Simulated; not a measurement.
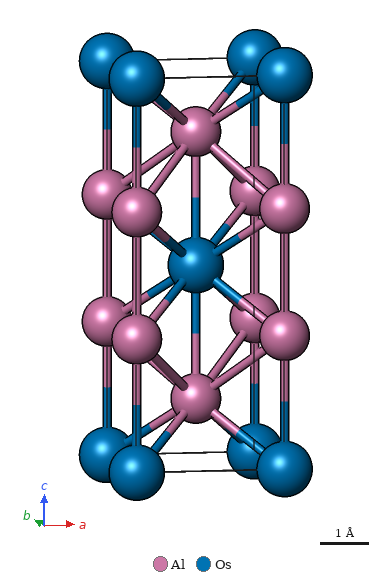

Ball-and-stick model, viewed slightly off an axis. One conventional unit cell is outlined, and atoms on its boundary appear in each equivalent place.

Al₂Os, space group I4/mmm (No. 139), a = 3.157 Å, b = 3.157 Å, c = 8.308 Å, α = 90.00°, β = 90.00°, γ = 90.00°. Origin of the cell: a structure listed in the Materials Project. Earlier steps of the study may have refined or changed the cell and positions. A calculation with the program used it as input.

This one geometry was computed with an electronic-structure code (DFT, plane waves, PAW) at four levels of theory: PBE, PBE with spin-orbit coupling, LDA and r2SCAN. It was relaxed beforehand with r2SCAN.

**Which level gives the highest pressure at this volume, and what does that say about its equilibrium volume?**

Highest: PBE (4.2 GPa) and PBE with spin-orbit coupling (4.2 GPa), which points to the largest equilibrium volume. Lowest, with the smallest volume: LDA (-4.7 GPa). Levels within 0.5 GPa of each other can't be told apart.

**How does the band gap change with the level of theory?**

LDA: a gap of 0.24 eV, indirect; PBE: a gap of 0.34 eV, indirect; PBE with spin-orbit coupling: a gap of 0.36 eV, indirect; r2SCAN: a gap of 0.46 eV, indirect.

**Collect the results in a table.**

| level | cutoff (eV) | k-mesh of the run's cell | gap (eV) | pressure (GPa) |
| --- | --- | --- | --- | --- |
| PBE | 420 | 12×12×12 | 0.34 | 4.2 |
| PBE with spin-orbit coupling | 420 | 12×12×12 | 0.36 | 4.2 |
| LDA | 420 | 12×12×12 | 0.24 | -4.7 |
| r2SCAN | 500 | 12×12×12 | 0.46 | 0.0 |

Gaps are taken on the k-mesh, the band path or extra points of each run.

Cost: 4 timed runs behind this (inputs of 3 atoms) took 5.5 to 26 s of wall time each, on 2 threads of Intel Xeon Platinum 8259CL (Skylake/Cascade Lake). Among them: LDA single point, 5.5 s; PBE band structure, 5.6 s; r2SCAN single point, 13 s. Launch command: `dft run input.yaml --threads 2 --pin off --max-ram 2211MiB --backend cpu --events-out ev --progress --plain --runs-dir out`. Each time covers all that its run computed. The hosts were shared, so the times are rough. The program was a development build.
